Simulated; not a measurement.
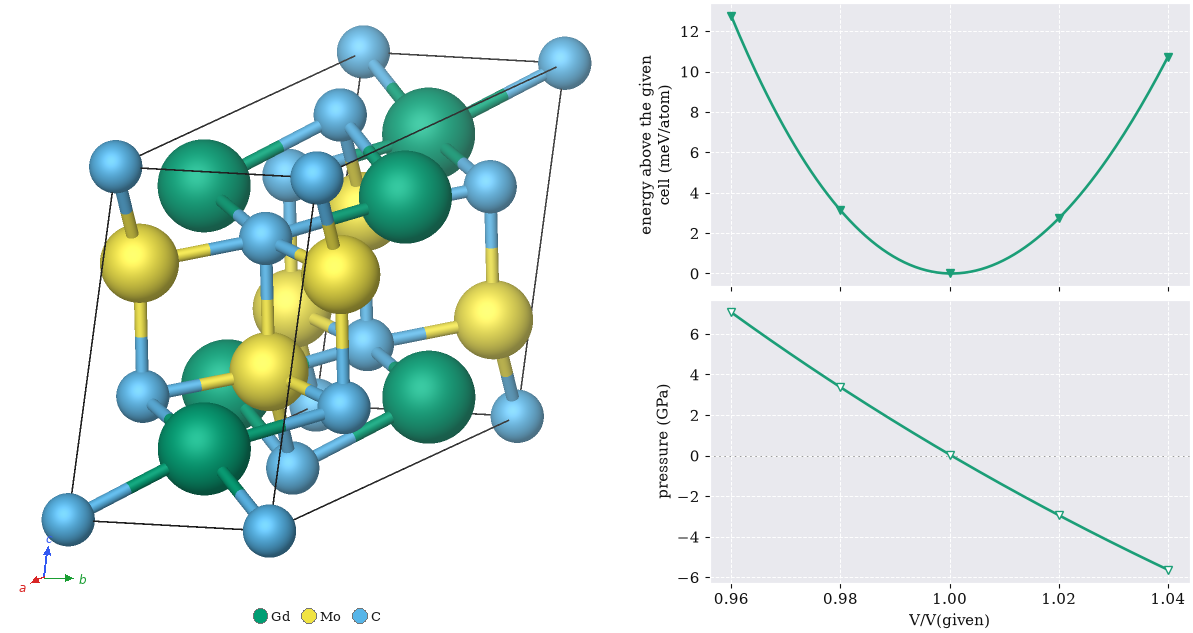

The plot gives the computed energy above the given cell and pressure against V/V(given) for Gd₂Mo₂C₃, space group C2/m (No. 12). The conventional cell is drawn beside the plot.

Cell as given: a = 6.149 Å, b = 6.149 Å, c = 5.730 Å, α = 112.39°, β = 112.39°, γ = 31.54°; 7 atoms.

How it was computed, with an electronic-structure code: plane-wave density functional theory, PAW datasets, Gaussian smearing 0.05 eV: equation of state, the given zero-pressure cell scaled in volume with shape and atoms relaxed. Level: PBE with D4, collinear spin. Hubbard U_eff: Gd 6 eV. The state reached is antiferromagnetic.

```json
{"setting": "exact exchange fraction", "value": "0"}
{"setting": "fraction rule", "value": "fixed"}
{"setting": "exchange screening", "value": "0 1/Å"}
{"setting": "wave cutoff", "value": "420 eV"}
{"setting": "k mesh", "value": "8×8×4"}
```

V(given) is 14.87 Å³/atom.

### Where is the energy above the given cell lowest, and are there other minima?

The lowest computed point is at V/V(given) 1.00 (0.00 meV/atom), and no other minimum shows among the points.

### What does the pressure do across the range?

It falls from 7.06 GPa at V/V(given) 0.96 to −5.63 GPa at 1.04, and changes sign near 1.00.

### What does the calculation give for the bulk modulus?

157 GPa.

### What does the calculation give for the bulk modulus pressure slope?

4.16.

Caveats: filled bands differ between k-points; no spin-orbit coupling, which matters for these elements; state of the open shells carried from another run.

Time and hardware: 5 of the runs behind this (inputs of 7 atoms) needed 89 to 96 s of wall time each (median 94 s), on 8 threads of Arm Neoverse V2. Launch command: `dft run input.yaml --threads 8 --pin off --max-ram 12288MiB --backend cpu --events-out ev --progress --plain --runs-dir out`. The hosts were shared with other jobs. The program was a development build.
